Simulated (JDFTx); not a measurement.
**CaC₂: 7 runs along one coordinate**

System: CaC₂ (3 atoms in the cell).
Method: Kohn-Sham DFT of a periodic cell, PBE, PseudoDojo-SR-PBE-0.5-standard, no spin polarisation (JDFTx 1.7.0 (patched build)).

The 7 runs differ only in the geometry, by an even scaling of the cell at fixed fractional positions. The structure derives from a Materials Project entry.

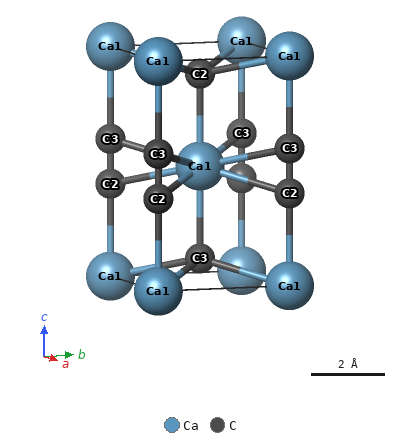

Figure 1. The structure of run 4 (ball-and-stick view of the cell 2 times as large as that of the calculation, set on its symmetry axes, seen slightly off an axis; atoms are numbered from 1 in the order of the input).

**Input of run 4**
```
lattice \
   -3.6552945961     3.6552945961     3.6552945961 \
    3.6552945961    -3.6552945961     3.6552945961 \
    6.0511132689     6.0511132689    -6.0511132689
coords-type Lattice
ion Ca     0.0000000000     0.0000000000     0.0000000000 1
ion C      0.4021072800     0.4021072800     0.0000000000 1
ion C      0.5978927200     0.5978927200     0.0000000000 1

ion-species pseudo/Ca.upf
ion-species pseudo/C.upf
elec-cutoff 41 328
elec-ex-corr gga-PBE
kpoint-folding 10 10 10
elec-smearing Fermi 0.0018374661
elec-n-bands 15
electronic-SCF nIterations 100 energyDiffThreshold 1e-09
electronic-minimize nIterations 30 energyDiffThreshold 1e-7
forces-output-coords Cartesian

dump-name run.$VAR
dump End Ecomponents EigStats BandEigs Kpoints Forces Stress
```

Command:
```bash
jdftx -c 1 -i CaC2.in -o CaC2.out
```

Run 6 differs from it as follows:
```diff
-   -3.6552945961     3.6552945961     3.6552945961 \
-    3.6552945961    -3.6552945961     3.6552945961 \
-    6.0511132689     6.0511132689    -6.0511132689
+   -3.7033960938     3.7033960938     3.7033960938 \
+    3.7033960938    -3.7033960938     3.7033960938 \
+    6.1307423119     6.1307423119    -6.1307423119
```

**Results, with one run withheld**

```csv
run,volume per atom (Å³),"free energy per atom, from the lowest run given (meV)",pressure (GPa),gap on the mesh (eV)
1,15.016,24.60,7.57,1.21
2,15.335,11.88,5.12,1.26
3,15.655,3.82,2.89,1.30
4,15.974,0.00,0.86,1.34
5,16.294,0.03,−0.98,1.38
6,16.613,?,?,?
7,16.933,10.28,−4.17,1.45
```

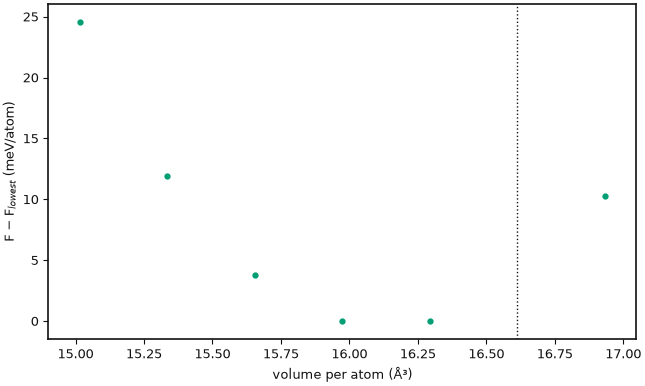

Figure 2. Free energy per atom of the runs given; the dotted line marks run 6.

Fit the runs given and predict run 6.

A cubic polynomial in V^(−2/3) (the Birch–Murnaghan form), fitted to the 6 runs given, misses them by at most 0.01 meV per atom. With x = V^(−2/3) − 0.15850 Å⁻², it reads F = 1.0342 + 1591.4 x + 4.2789e+05 x² − 2.2187e+05 x³ (meV per atom). At run 6 it gives 3.56 meV per atom, and the run itself gives 3.56. The slope of the fit gives a pressure −dF/dV of −2.59 GPa there, and the run prints −2.65 GPa. The two needn't agree exactly: the fit is approximate, and the printed stress carries an error of its own. The fit has its minimum at 16.130 Å³ per atom, where V d²F/dV² gives 93 GPa. Cell shape and fractional positions are held, so this is the stiffness under even scaling; the relaxed bulk modulus wasn't computed. The gap on the mesh goes, without turning, from 1.21 eV in run 1 to 1.45 eV in run 7; run 6 has 1.41 eV. These are gaps of this functional on this mesh, which can miss the band edges; they aren't the measured gap.

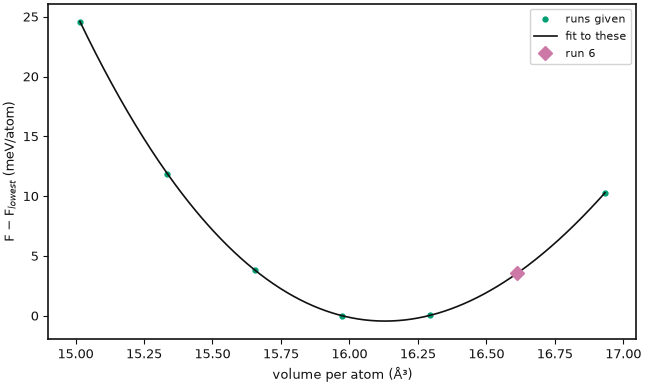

Figure 3. The fit and the withheld run.

**Some lines of the output (run 6)**
```
[...]
unit cell volume = 336.336
     Etot =      -48.3494051839601156
        F =      -48.3494051844025137
	HOMO-LUMO gap: +0.051979
	Optical gap  : +0.088542 at state 5 ( [ +0.000000 +0.000000 +0.500000 ] spin 0 )
```

Run times: 7 timed runs behind this (PBE equation of state; inputs of 3 atoms) needed 8.2 to 9.3 min of wall time each (median 8.7 min), on one thread of Arm Neoverse V2. The hosts were shared with other jobs.
